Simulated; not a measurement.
System: InGa₃N₄, space group P3m1 (No. 156).

Starting cell:
```yaml
crystal:
  lattice:
    - [3.30561, 0.00000, 0.00000]
    - [-1.65280, 2.86274, 0.00000]
    - [0.00000, 0.00000, 10.82516]
  atoms:
    - { symbol: In, position: [0.00000, 0.00000, 0.99853] }
    - { symbol: Ga, position: [0.66667, 0.33333, 0.25949] }
    - { symbol: Ga, position: [0.66667, 0.33333, 0.73801] }
    - { symbol: Ga, position: [0.00000, 0.00000, 0.49822] }
    - { symbol: N, position: [0.66667, 0.33333, 0.07996] }
    - { symbol: N, position: [0.66667, 0.33333, 0.55597] }
    - { symbol: N, position: [0.00000, 0.00000, 0.31644] }
    - { symbol: N, position: [0.00000, 0.00000, 0.79518] }
```

Method: one atom of a crystal moved along a line, all else fixed, by plane-wave density functional theory with PAW datasets, free energies less that of the undisturbed cell; scalar-relativistic. Level: r2SCAN, no spin polarisation.

wave cutoff 500 eV; k mesh 12×12×4; occupations Gaussian; smearing width 0.05 eV; k shift (0, 0, 0) (mesh steps); start as given; moved atom 7; direction (0, −0.5977, −0.8017) (Cartesian unit vector).

What does the calculation give for the energy change and force along the direction (sum over moved atoms) against displacement? The displacement takes the values −0.2000, −0.1333, −0.0667, 0.0000, 0.0333, 0.0667, 0.1000, 0.1333, 0.1667, 0.2000 Å.

The energy rises on both sides of the starting structure, which is therefore a minimum along this path. The energy change is 0.3225 eV/cell at displacement −0.2000 Å and 0.3318 eV/cell at 0.2000 Å; the lowest computed point is at displacement 0.0000 Å (0.0000 eV/cell). The force along the direction (sum over moved atoms) falls from 3.37 eV/Å at displacement −0.2000 Å to −3.32 eV/Å at 0.2000 Å, and changes sign near −0.003 Å. The harmonic force constant k (E = k x²/2 near the start) is 16 eV/Å².

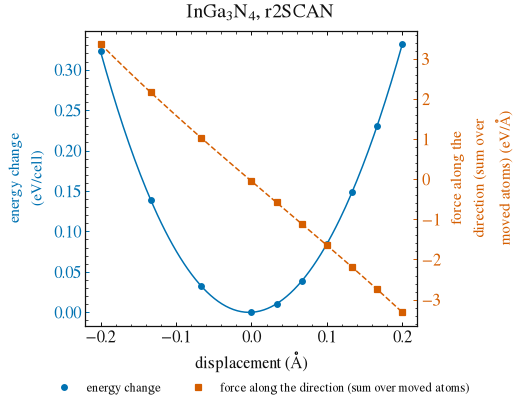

Caveats: reference crystal is not relaxed.

Cost: 10 of the runs behind this (r2SCAN single point; inputs of 8 atoms) took 26 to 72 s of wall time each (median 28 s), on 2 threads of AMD EPYC 9R45 (Zen 5) or Intel Xeon at 2.5 GHz (Skylake/Cascade Lake). Launch command: `dft run input.yaml --threads 2 --pin off --max-ram 5120MiB --backend cpu --events-out ev --progress --plain --runs-dir out`. The hosts were shared with other jobs. The program was a development build.
